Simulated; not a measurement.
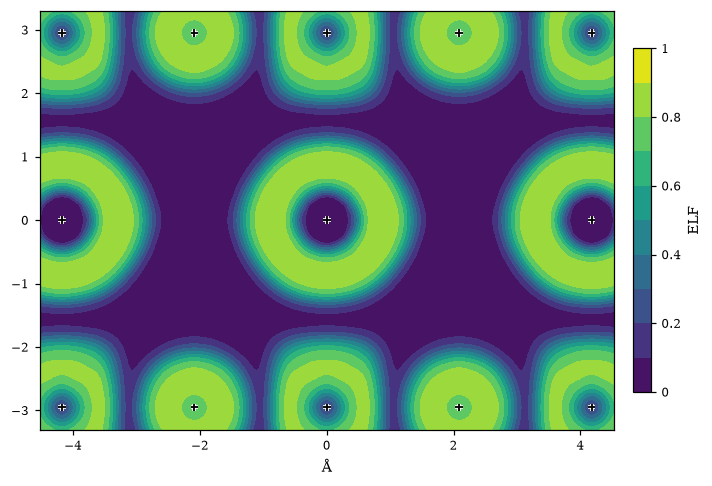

The ELF on a plane through atoms (crosses mark nuclei in the plane).

These are results of an electronic-structure code, DFT, PBE, plane waves, PAW, not measurements.

Candidates:
A. BaHfO₃, a = 4.18 Å, b = 4.18 Å, c = 4.18 Å, α = 90.00°, β = 90.00°, γ = 90.00°. Space group Pm-3m; a cell that goes back to a database of computed crystals (as listed there, or changed since), not necessarily the ambient phase; started from the database structure prototype, which need not be the ambient phase; computed pressure about 3 GPa in this cell.
B. Al₃GaN₄, a = 10.32 Å, b = 3.11 Å, c = 5.39 Å, α = 90.00°, β = 100.07°, γ = 90.00°. Space group Cm; started from the ordered alloy on zincblende lattice prototype, which need not be the ambient phase; computed pressure about 5 GPa in this cell.

**Which system is this?**

Candidate A: BaHfO₃ on the (011) plane of the conventional cell, which holds Ba, Hf and O. Hf–O (2.09 Å): the ELF peaks at about 0.85 in the valence shell of O, 0.6 Å from its nucleus, and drops to about 0.15 between the two atoms: no shared electron pair shows on this line. Ba–O (2.95 Å): the ELF is about 0.10 at the midpoint (a largely ionic contact).

Of two timed runs behind this (PBE band structure; inputs of 5 to 8 atoms), the shorter took 2.1 s of wall time and the longer 11 s, on 4 threads of Arm Neoverse V1. Launch command: `dft run input.yaml --threads 4 --pin off --max-ram 6451MiB --backend cpu --events-out ev --progress --plain --runs-dir out`. The hosts were shared, and the program was a development build.
